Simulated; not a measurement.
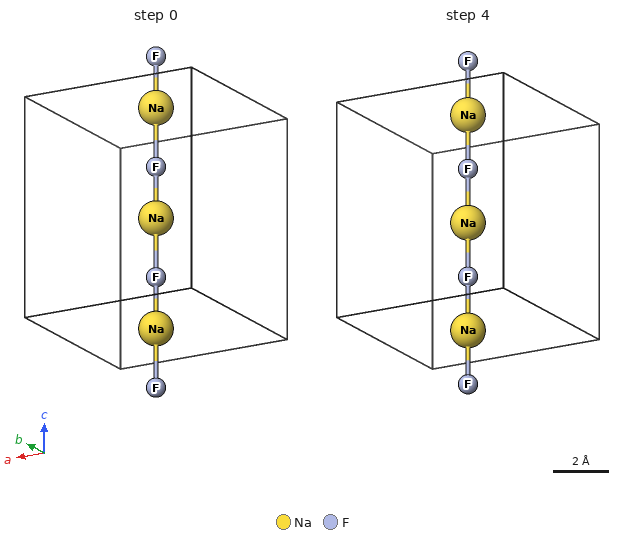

The structure of a wire of composition NaF before (left) and after (right) a relaxation, at one scale.

The picture is a ball-and-stick view of the 2 repeat of the cell, with the vacuum cut short, seen from a free direction.

Case: dimerised chain of atoms.

Level of theory: DFT PBE, scalar-relativistic, plane waves, PAW.

Input file:
```yaml
crystal:
  lattice:
    - [9.0, 0.0, 0.0]
    - [0.0, 9.3, 0.0]
    - [0.0, 0.0, 4.2295389033]
  atoms:
    - { symbol: Na, position: [0.5, 0.5, 0.0], spin: 0.5 }
    - { symbol: F, position: [0.5, 0.5, 0.465], spin: 0.5 }
basis:
  ecutwfc: 420
kpoints:
  mp_grid: { grid: [1, 1, 15] }
hamiltonian:
  xc: pbe
scf:
  occupations: { method: gaussian, width: 0.05 }
output:
  forces: true
  stress: true
  eigenvalues: true
  populations: true
  write_density: true
  write_potential: true
  elf: true
  volumetric_format: npy
magnetization:
  spin_polarized: true
relax:
  adjacent_minimum: "off"
  f_tol: 0.01
  max_steps: 45
  cell: { fix: [a, b, alpha, beta, gamma], stress_tol: 0.03 }
```

Command:
```bash
dft run input.yaml --threads 2 --pin off --max-ram 5120MiB --backend cpu --events-out ev --progress --plain --runs-dir out
```

### Summarise the run.

The largest moves relative to the structure's centre, 0.072 Å, are those of Na1 and F2. Largest moves by element: F 0.072 Å, Na 0.072 Å. Along the periodic axis the drawn cell goes c 8.459 → 8.253 Å (−2.4 %). Some distances before and after: Na1–F2 2.263 → 2.064 Å, Na1–F2 (another image) 1.967 → 2.063 Å. Over 3 accepted moves (4 points after the start) the energy falls by 0.102 eV per cell of the calculation. Largest force component: 1.2 eV/Å at the start, 0.0024 eV/Å at the end. The SCF was repeated once at an unchanged geometry on a basis and grid sized afresh for the cell, which shifted the energy by 1.4 meV per cell of the calculation at most. The program noted that the starting moments weren't kept.

A run of the PBE cell relaxation behind this (2 atoms in its input) took 23 s (wall time) on 2 threads of Arm Neoverse V2. The host was shared, and the program was a development build.
